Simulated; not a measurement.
**Geometry relaxation of Al$_{7}$Ga$_{8}$N$_{16}$ (charge −2) (part 1 of 3)**

The run: geometry relaxation of Al$_{7}$Ga$_{8}$N$_{16}$ (defect cell, 31 atoms in the cell, total charge −2). Method and program: DFT PBE, scalar-relativistic, plane waves, PAW, spin-polarised.

The structure derives from a Materials Project entry. It belongs to a series of runs on one base structure; here: Al vacancy (site c), charge -2, atoms relaxed at the host's cell.

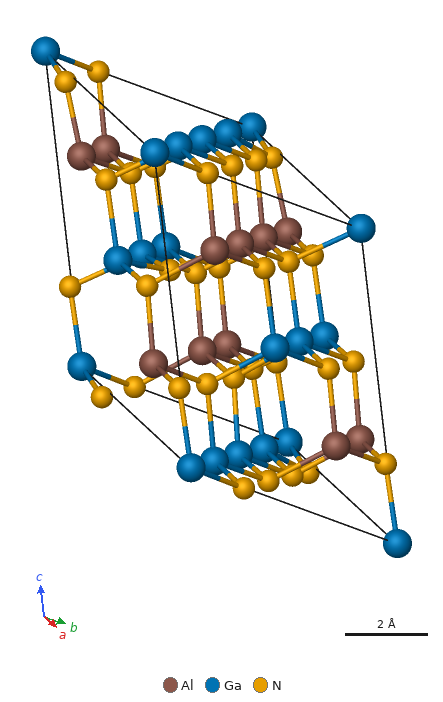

Fig. 1: The starting structure (ball-and-stick view of the cell of the calculation, seen slightly off an axis). An atom can appear more than once, as a periodic image.

**The input**
```yaml
crystal:
  lattice:
    - [0.0, -6.3365469518, 4.4631407588]
    - [0.0, 6.3365469518, 4.4631407588]
    - [-6.3365469518, 0.0, -4.4631407588]
  atoms:
    - { symbol: Al, position: [0.2477028387, 0.4996452929, 0.2499958922] }
    - { symbol: Al, position: [0.7495816053, -0.002134569, 0.2500824427] }
    - { symbol: Al, position: [0.9998160753, 0.7499217709, 0.2500523188] }
    - { symbol: Al, position: [0.7519762209, 0.5020226242, 0.7519210504] }
    - { symbol: Al, position: [0.9998244268, 0.2499461087, 0.7500548065] }
    - { symbol: Al, position: [0.4997904284, 0.7499103161, 0.7500474175] }
    - { symbol: Al, position: [0.2500474936, 0.0002304803, 0.7481886627] }
    - { symbol: Ga, position: [0.7473779655, 0.2495273872, 0.0003497473] }
    - { symbol: Ga, position: [0.4993478493, 0.4975426867, 0.0002013991] }
    - { symbol: Ga, position: [0.0022863583, 0.0023197018, 0.0019410122] }
    - { symbol: Ga, position: [0.2522586966, 0.7526791686, 0.0020908144] }
    - { symbol: Ga, position: [-0.0027108402, 0.4993157386, 0.4998990562] }
    - { symbol: Ga, position: [0.2505247979, 0.2503237667, 0.4980206129] }
    - { symbol: Ga, position: [0.7491003888, 0.7471879185, 0.4997362864] }
    - { symbol: Ga, position: [0.5003139406, 0.0004976589, 0.4981339553] }
    - { symbol: "N", position: [0.7743205411, 0.2450102759, 0.2526657974], spin: 0.25 }
    - { symbol: "N", position: [0.4920245236, 0.5223450642, 0.2478743587], spin: 0.25 }
    - { symbol: "N", position: [0.9951609113, 0.9927604107, 0.250017288] }
    - { symbol: "N", position: [0.2426777947, 0.7453014699, 0.2500831765] }
    - { symbol: "N", position: [0.9939297762, 0.4927330632, 0.7501547974] }
    - { symbol: "N", position: [0.2425200101, 0.2439518607, 0.7499610584] }
    - { symbol: "N", position: [0.7424473333, 0.7438463967, 0.7499891969] }
    - { symbol: "N", position: [0.4937921096, 0.9926192108, 0.7500961162] }
    - { symbol: "N", position: [0.506257712, 0.2556228581, 0.5301426406], spin: 0.25 }
    - { symbol: "N", position: [0.2571556219, 0.5072020204, 0.5013182857] }
    - { symbol: "N", position: [0.75716027, 0.007148697, 0.5013548157] }
    - { symbol: "N", position: [0.0044656892, 0.7545514998, 0.4975348379] }
    - { symbol: "N", position: [0.7569516452, 0.5070976353, 1.0025658027] }
    - { symbol: "N", position: [0.005715778, 0.2559640777, 0.9987417279] }
    - { symbol: "N", position: [0.5058161654, 0.7559918396, 0.9987664933] }
    - { symbol: "N", position: [0.2252556439, -0.023812228, 0.9698660326], spin: 0.25 }
  host:
    lattice:
      - [3.1682734759, 0.0, 0.0]
      - [0.0, 3.1682734759, 0.0]
      - [0.0, 0.0, 4.4631407588]
    atoms:
      - { symbol: Al, position: [0.5, 0.5, 0.5] }
      - { symbol: Ga, position: [0.0, 0.0, 0.0] }
      - { symbol: "N", position: [0.5, 0.0, 0.7382749162] }
      - { symbol: "N", position: [0.0, 0.5, 0.2617250838] }
total_charge: -2
basis:
  ecutwfc: 420
  xc_grid: 2
kpoints:
  mp_grid: { grid: [2, 2, 2], shift: [0.5, 0.5, 0.5] }
hamiltonian:
  xc: pbe
scf:
  occupations: { method: gaussian, width: 0.01 }
output:
  forces: true
  stress: false
  eigenvalues: true
  populations: true
  charged_corrections:
    defect_position: [0.5, 0.25, 0.25]
    epsilon: [[9.6244, 0.0, 0.0], [0.0, 9.6244, 0.0], [0.0, 0.0, 9.6691]]
  write_density: true
  write_potential: true
  elf: true
  volumetric_format: npy
magnetization:
  spin_polarized: true
relax:
  adjacent_minimum: "off"
  f_tol: 0.025
  max_steps: 45
```

Run on 4 threads of Intel Xeon @ 2.50GHz (Skylake/Cascade Lake), 189 GiB of memory available, shared host.

Command:
```bash
dft run input.yaml --threads 4 --pin off --max-ram 10240MiB --backend cpu --events-out ev --progress --plain --runs-dir out
```

**The program's output**
```
Engine: dft, x86_64-unknown-linux-gnu
Pseudopotentials: kind: paw
Pseudopotential: Al, paw, valence charge 3, recommended cutoff 420 eV (normal), Al.paw
Pseudopotential: Ga, paw, valence charge 13, recommended cutoff 420 eV (normal), Ga.paw
Pseudopotential: N, paw, valence charge 5, recommended cutoff 420 eV (normal), N.paw
Functional definition: PBE
  parameter kappa = 0.804
  parameter beta = 0.06672455060314922
  exchange = pbe_x(kappa = kappa, mu = beta*pi^2/3)
  correlation = pbe_c(beta = beta)
Crystal: 31 atoms, lattice volume = 358.407 Å³
Basis set: ecut = 420 eV, 6979 PW (Γ), exchange–correlation on 108×108×108 points (8 copies of the dense FFT grid, shifted against one another)
Bands: 135, of which v1, the nominal top of the filled ones, is band 104 counted from 1 (103 counted from 0)
Symmetry: 1 space group operations
Space group: P1 (ITA 1), of the structure as read, at distance tolerance 7.1e-5 Å
Magnetic group: BNS 1.1 (UNI 1), of the structure as read, at distance tolerance 7.1e-5 Å
k-points: 4 of 8 (time reversal used)
Non-local potential: Al, projectors of the file, l = 0: 2, l = 1: 2, l = 2: 1
Non-local potential: Ga, projectors of the file, l = 0: 2, l = 1: 2, l = 2: 3, l = 3: 1
Non-local potential: N, projectors of the file, l = 0: 2, l = 1: 2, l = 2: 1
PAW form: soft (Blöchl's): semilocal exchange-correlation on the pseudo side does not see the compensation charge
PAW one-centre angular grid: Al, 110 points (default); XC on 64 Gauss nodes
PAW one-centre angular grid: Ga, 590 points (default); XC on 64 Gauss nodes
PAW one-centre angular grid: N, 110 points (default); XC on 64 Gauss nodes
Initial density: superposition of atomic densities (chi_scale 0.1, normalization cell, long waves kept (reshape's long-wave potential 0.06 eV rms))
Starting moments: Σ|m| = 1 μB on 4 of 31 sites
Initial wavefunctions: pseudopotential atomic-orbital guess
Functional: x = pbe(κ = 0.804, μ = 0.2195149727645171), c = pbe(β = 0.06672455060314922)
SCF iter   1: F=—  HF=-40185.455664 eV  |F-HF|=—  |Δ(HF+E_count)|=         —  Δρ=5.10e-2 (↑5.10e-2 ↓5.05e-2)  dr2=4.35e1  dr2_m=6.41e-2  M=1.000 μB ∫|m|=1.072 μB  β_m=0.30  ethr=3.10e-3  ⟨swp⟩=5.5  Hψ=3888  notcnv=0  defer=101
preconditioner: auto → Kerker (q_TF=auto, 2.490 Å⁻¹)  [metal: Δε(μ)=0.008 eV  Ē_g=15.562 eV  σ=0.010 eV  W_gap=0.42  n_scr=86 (ndim 8)  ℏωp=28.2 eV  f_vac=0.002  D(μ)=34.62/eV (n_scr^D=428)]
spin=Collinear: Kerker preconditioning applied to the charge; magnetization (m = ρ↑ − ρ↓) channel mixes plain (no charge-response kernel on spin).
SCF iter   2: F=—  HF=-40177.715833 eV  |F-HF|=—  |Δ(HF+E_count)|=    7.74e0  Δρ=3.09e-2 (↑3.09e-2 ↓3.07e-2)  dr2=1.56e1  dr2_m=3.32e-2  M=1.000 μB ∫|m|=1.074 μB  β_m=0.30  ethr=3.10e-3  ⟨swp⟩=2.0  Hψ=1635  notcnv=0  defer=217
SCF iter   3: F=—  HF=-40174.084966 eV  |F-HF|=—  |Δ(HF+E_count)|=    3.63e0  Δρ=1.55e-2 (↑1.51e-2 ↓1.55e-2)  dr2=1.77e0  dr2_m=2.39e-2  M=1.000 μB ∫|m|=1.081 μB  β_m=0.30  ethr=3.10e-3  ⟨swp⟩=2.2  Hψ=1721  notcnv=0  defer=217
SCF iter   4: F=—  HF=-40173.961816 eV  |F-HF|=—  |Δ(HF+E_count)|=   1.23e-1  Δρ=1.10e-2 (↑5.03e-3 ↓1.10e-2)  dr2=9.24e-1  dr2_m=6.77e-2  M=1.000 μB ∫|m|=1.094 μB  β_m=0.30  ethr=8.53e-4  ⟨swp⟩=2.1  Hψ=1289  notcnv=0  defer=214
SCF iter   5: F=—  HF=-40173.953164 eV  |F-HF|=—  |Δ(HF+E_count)|=   8.65e-3  Δρ=5.15e-3 (↑3.00e-3 ↓5.15e-3)  dr2=2.39e-1  dr2_m=1.45e-2  M=1.000 μB ∫|m|=1.089 μB  β_m=0.30  ethr=4.46e-4  ⟨swp⟩=1.9  Hψ=888  notcnv=0  defer=214
SCF iter   6: F=—  HF=-40173.951123 eV  |F-HF|=—  |Δ(HF+E_count)|=   2.04e-3  Δρ=3.58e-3 (↑2.43e-3 ↓3.58e-3)  dr2=1.35e-1  dr2_m=6.31e-3  M=1.000 μB ∫|m|=1.091 μB  β_m=0.30  ethr=1.15e-4  ⟨swp⟩=1.6  Hψ=881  notcnv=0  defer=214
Mixer restart at iter 6: flushing history
spin-set hold released at iteration 6 (site moments contracting): the magnetisation degrees of freedom join the quasi-Newton model from the next iteration; the mixer history was flushed
SCF iter   7: F=—  HF=-40173.951889 eV  |F-HF|=—  |Δ(HF+E_count)|=   7.66e-4  Δρ=3.02e-3 (↑1.84e-3 ↓3.02e-3)  dr2=4.96e-2  dr2_m=8.97e-3  M=1.000 μB ∫|m|=1.093 μB  β_m=0.31  ethr=6.51e-5  ⟨swp⟩=2.0  Hψ=913  notcnv=0  defer=214
SCF iter   8: F=—  HF=-40173.957330 eV  |F-HF|=—  |Δ(HF+E_count)|=   5.44e-3  Δρ=1.71e-3 (↑1.49e-3 ↓1.71e-3)  dr2=3.78e-2  dr2_m=1.62e-3  M=1.000 μB ∫|m|=1.095 μB  β_m=0.13  ethr=2.40e-5  ⟨swp⟩=2.0  Hψ=999  notcnv=0  defer=214
SCF iter   9: F=—  HF=-40173.963454 eV  |F-HF|=—  |Δ(HF+E_count)|=   6.12e-3  Δρ=3.34e-3 (↑1.07e-3 ↓3.34e-3)  dr2=5.78e-2  dr2_m=1.03e-2  M=1.000 μB ∫|m|=1.099 μB  β_m=0.14  ethr=1.83e-5  ⟨swp⟩=2.0  Hψ=901  notcnv=0  defer=214
SCF iter  10: F=—  HF=-40173.967015 eV  |F-HF|=—  |Δ(HF+E_count)|=   3.56e-3  Δρ=2.95e-3 (↑7.64e-4 ↓2.95e-3)  dr2=4.48e-2  dr2_m=8.03e-3  M=1.000 μB ∫|m|=1.101 μB  β_m=0.50  ethr=1.83e-5  ⟨swp⟩=1.0  Hψ=866  notcnv=0  defer=214
SCF iter  11: F=—  HF=-40173.971623 eV  |F-HF|=—  |Δ(HF+E_count)|=   4.61e-3  Δρ=1.69e-3 (↑2.82e-4 ↓1.69e-3)  dr2=1.89e-2  dr2_m=2.39e-3  M=1.000 μB ∫|m|=1.103 μB  β_m=0.50  ethr=1.83e-5  ⟨swp⟩=2.0  Hψ=949  notcnv=0  defer=214
SCF iter  12: F=—  HF=-40173.971940 eV  |F-HF|=—  |Δ(HF+E_count)|=   3.16e-4  Δρ=6.65e-4 (↑1.70e-4 ↓6.65e-4)  dr2=2.96e-3  dr2_m=2.97e-4  M=1.000 μB ∫|m|=1.103 μB  β_m=0.43  ethr=9.11e-6  ⟨swp⟩=2.0  Hψ=942  notcnv=0  defer=214
SCF iter  13: F=—  HF=-40173.971777 eV  |F-HF|=—  |Δ(HF+E_count)|=   1.63e-4  Δρ=2.18e-4 (↑9.78e-5 ↓2.18e-4)  dr2=2.01e-4  dr2_m=4.30e-5  M=1.000 μB ∫|m|=1.103 μB  β_m=0.71  ethr=1.43e-6  ⟨swp⟩=1.2  Hψ=1005  notcnv=0  defer=214
SCF iter  14: F=—  HF=-40173.971854 eV  |F-HF|=—  |Δ(HF+E_count)|=   7.68e-5  Δρ=2.14e-4 (↑3.91e-5 ↓2.14e-4)  dr2=2.32e-4  dr2_m=4.12e-5  M=1.000 μB ∫|m|=1.103 μB  β_m=0.71  ethr=9.72e-8  ⟨swp⟩=2.0  Hψ=1550  notcnv=0  defer=214
SCF iter  15: F=—  HF=-40173.971857 eV  |F-HF|=—  |Δ(HF+E_count)|=   3.19e-6  Δρ=1.74e-4 (↑1.62e-5 ↓1.74e-4)  dr2=1.94e-4  dr2_m=2.62e-5  M=1.000 μB ∫|m|=1.103 μB  β_m=0.68  ethr=9.72e-8  ⟨swp⟩=2.4  Hψ=1535  notcnv=0  defer=214
SCF iter  16: F=—  HF=-40173.971853 eV  |F-HF|=—  |Δ(HF+E_count)|=   3.81e-6  Δρ=2.11e-5 (↑1.34e-5 ↓2.11e-5)  dr2=3.60e-6  dr2_m=2.13e-7  M=1.000 μB ∫|m|=1.103 μB  β_m=0.79  ethr=7.55e-9  ⟨swp⟩=20.0  Hψ=9835  notcnv=0
SCF iter  17: F=—  HF=-40173.971854 eV  |F-HF|=—  |Δ(HF+E_count)|=   5.19e-7  Δρ=5.41e-5 (↑4.89e-6 ↓5.41e-5)  dr2=2.06e-5  dr2_m=2.36e-6  M=1.000 μB ∫|m|=1.103 μB  β_m=0.67  ethr=1.74e-9  ⟨swp⟩=9.8  Hψ=6854  notcnv=0  recentre
SCF iter  18: F=—  HF=-40173.971853 eV  |F-HF|=—  |Δ(HF+E_count)|=   3.46e-7  Δρ=2.15e-5 (↑4.35e-6 ↓2.15e-5)  dr2=2.57e-6  dr2_m=3.23e-7  M=1.000 μB ∫|m|=1.103 μB  β_m=0.71  ethr=1.74e-9  ⟨swp⟩=7.0  Hψ=6248  notcnv=0
SCF iter  19: F=—  HF=-40173.971853 eV  |F-HF|=—  |Δ(HF+E_count)|=   2.19e-8  Δρ=1.65e-5 (↑2.10e-6 ↓1.65e-5)  dr2=1.73e-6  dr2_m=1.97e-7  M=1.000 μB ∫|m|=1.103 μB  β_m=0.47  ethr=1.24e-9  ⟨swp⟩=8.0  Hψ=6234  notcnv=0
SCF iter  20: F=-40173.971853 eV  HF=-40173.971853 eV  |F-HF|=1.76e-7  |Δ(HF+E_count)|=   5.22e-8  Δρ=6.20e-6 (↑8.19e-7 ↓6.20e-6)  dr2=2.39e-7  dr2_m=3.23e-8  M=1.000 μB ∫|m|=1.103 μB  ethr=8.37e-10  ⟨swp⟩=7.2  Hψ=5635  notcnv=0
SCF 1 converged in 20 iterations: F = -40173.971853 eV  dr2 = 2.39e-7
  greatest PAW one-centre occupation: 0.996 electrons in one spin orbital (limit 2), on the Ga atom at site 11 (counted from 0), in its partial waves of l = 2
relax step   1: F+E_penalty+E_count = -40173.97185312 eV  Δ(F+E_penalty+E_count) = +0.000e0 eV  max|allowed force component| = 4.450e-1 eV/Å  Δτ_max = 0.0000 Å  (20 SCF iters, dr2 threshold 1.56e-5 eV, accepted)
Initial density: handed on by an earlier stage of this run
Starting moments: Σ|m| = 1 μB on 4 of 31 sites; this step starts from the density that it was given
Initial wavefunctions: those handed on with the density
iter 1 solved again at ethr=3.90e-6 eV; its pass at ethr=3.10e-3 eV (dr2=8.08e-3 eV) is discarded
SCF iter   1: F=—  HF=-40174.024401 eV  |F-HF|=—  |Δ(HF+E_count)|=         —  Δρ=1.19e-3 (↑1.19e-3 ↓1.19e-3)  dr2=8.77e-3  dr2_m=7.64e-4  M=1.000 μB ∫|m|=1.102 μB  β_m=0.30  ethr=3.90e-6  ⟨swp⟩=2.0  Hψ=2983  notcnv=0  defer=214
preconditioner: auto → Kerker (q_TF=auto, 2.490 Å⁻¹)  [metal: Δε(μ)=0.008 eV  Ē_g=15.467 eV  σ=0.010 eV  W_gap=0.42  n_scr=86 (ndim 8)  ℏωp=28.2 eV  f_vac=0.005  D(μ)=27.85/eV (n_scr^D=320)]
spin=Collinear: Kerker preconditioning applied to the charge; magnetization (m = ρ↑ − ρ↓) channel mixes plain (no charge-response kernel on spin).
SCF iter   2: F=—  HF=-40174.024054 eV  |F-HF|=—  |Δ(HF+E_count)|=   3.46e-4  Δρ=8.56e-4 (↑8.56e-4 ↓8.39e-4)  dr2=4.75e-3  dr2_m=4.01e-4  M=1.000 μB ∫|m|=1.102 μB  β_m=0.64  ethr=3.90e-6  ⟨swp⟩=1.4  Hψ=869  notcnv=0  defer=214
SCF iter   3: F=—  HF=-40174.024474 eV  |F-HF|=—  |Δ(HF+E_count)|=   4.20e-4  Δρ=2.15e-3 (↑2.17e-4 ↓2.15e-3)  dr2=2.92e-2  dr2_m=3.49e-3  M=1.000 μB ∫|m|=1.103 μB  β_m=0.43  ethr=2.30e-6  ⟨swp⟩=2.1  Hψ=1476  notcnv=0  defer=214  recentre
preconditioner: auto → Resta (q_TF=auto, 2.490 Å⁻¹)  ε∞=4.3  [insulator: Δε(μ)=0.015 eV  Ē_g=15.467 eV  σ=0.010 eV  W_gap=0.69  n_scr=86 (ndim 8)  ℏωp=28.2 eV  f_vac=0.005  D(μ)=20.13/eV (n_scr^D=200)  ε∞_Penn≈4.3]
spin=Collinear: Resta preconditioning applied to the charge; magnetization (m = ρ↑ − ρ↓) channel mixes plain (no charge-response kernel on spin).
SCF iter   4: F=—  HF=-40174.023805 eV  |F-HF|=—  |Δ(HF+E_count)|=   6.69e-4  Δρ=7.45e-4 (↑1.24e-4 ↓7.45e-4)  dr2=3.68e-3  dr2_m=4.16e-4  M=1.000 μB ∫|m|=1.102 μB  β_m=0.40  ethr=2.30e-6  ⟨swp⟩=2.0  Hψ=981  notcnv=0  defer=214
SCF iter   5: F=—  HF=-40174.023731 eV  |F-HF|=—  |Δ(HF+E_count)|=   7.39e-5  Δρ=3.07e-4 (↑8.27e-5 ↓3.07e-4)  dr2=6.68e-4  dr2_m=6.40e-5  M=1.000 μB ∫|m|=1.102 μB  β_m=0.34  ethr=1.78e-6  ⟨swp⟩=1.0  Hψ=866  notcnv=0  defer=214
SCF iter   6: F=—  HF=-40174.023708 eV  |F-HF|=—  |Δ(HF+E_count)|=   2.30e-5  Δρ=1.34e-4 (↑7.04e-5 ↓1.34e-4)  dr2=1.39e-4  dr2_m=1.05e-5  M=1.000 μB ∫|m|=1.101 μB  β_m=0.40  ethr=3.23e-7  ⟨swp⟩=1.5  Hψ=878  notcnv=0  defer=214
SCF iter   7: F=—  HF=-40174.023702 eV  |F-HF|=—  |Δ(HF+E_count)|=   5.69e-6  Δρ=6.03e-5 (↑2.40e-5 ↓6.03e-5)  dr2=2.60e-5  dr2_m=2.41e-6  M=1.000 μB ∫|m|=1.101 μB  β_m=0.38  ethr=6.69e-8  ⟨swp⟩=1.5  Hψ=961  notcnv=0  defer=214
iter 8 did not close the SCF: its close was put off for a magnetic moment that had not settled (scf_convergence_deferred on its scf_iter line)
SCF iter   8: F=-40174.023697 eV  HF=-40174.023703 eV  |F-HF|=6.05e-6  |Δ(HF+E_count)|=   3.23e-7  Δρ=3.87e-5 (↑1.29e-5 ↓3.87e-5)  dr2=1.05e-5  dr2_m=1.05e-6  M=1.000 μB ∫|m|=1.101 μB  β_m=0.36  ethr=5.98e-9  ⟨swp⟩=17.1  Hψ=9106  notcnv=0
iter 9 did not close the SCF: its close was put off for a magnetic moment that had not settled (scf_convergence_deferred on its scf_iter line)
SCF iter   9: F=-40174.023701 eV  HF=-40174.023703 eV  |F-HF|=2.51e-6  |Δ(HF+E_count)|=   6.09e-7  Δρ=2.72e-5 (↑7.15e-6 ↓2.72e-5)  dr2=4.39e-6  dr2_m=6.18e-7  M=1.000 μB ∫|m|=1.101 μB  β_m=0.53  ethr=5.08e-9  ⟨swp⟩=7.1  Hψ=6421  notcnv=0
SCF iter  10: F=-40174.023703 eV  HF=-40174.023704 eV  |F-HF|=3.52e-7  |Δ(HF+E_count)|=   3.78e-7  Δρ=8.48e-6 (↑2.27e-6 ↓8.48e-6)  dr2=5.25e-7  dr2_m=5.88e-8  M=1.000 μB ∫|m|=1.102 μB  ethr=2.12e-9  ⟨swp⟩=8.0  Hψ=6817  notcnv=0
SCF 2 converged in 10 iterations: F = -40174.023703 eV  dr2 = 5.25e-7
[... from here on the iterations of each SCF are left out, up to the last one ...]
relax step   2: F+E_penalty+E_count = -40174.02370328 eV  Δ(F+E_penalty+E_count) = -5.185e-2 eV  max|allowed force component| = 2.221e-1 eV/Å  Δτ_max = 0.0249 Å  (10 SCF iters, dr2 threshold 1.24e-5 eV, accepted)
preconditioner: auto → Kerker (q_TF=auto, 2.490 Å⁻¹)  [metal: Δε(μ)=0.003 eV  Ē_g=15.478 eV  σ=0.010 eV  W_gap=0.15  n_scr=86 (ndim 8)  ℏωp=28.2 eV  f_vac=0.006  D(μ)=31.48/eV (n_scr^D=380)]
spin=Collinear: Kerker preconditioning applied to the charge; magnetization (m = ρ↑ − ρ↓) channel mixes plain (no charge-response kernel on spin).
SCF 3 converged in 12 iterations: F = -40174.029981 eV  dr2 = 1.10e-7
```

Time and hardware: the PBE relaxation behind this (31 atoms in its input) took 3.3 min of wall time on 4 threads of Intel Xeon at 2.5 GHz (Skylake/Cascade Lake). The machine was shared, so the time is rough. The program was a development build.
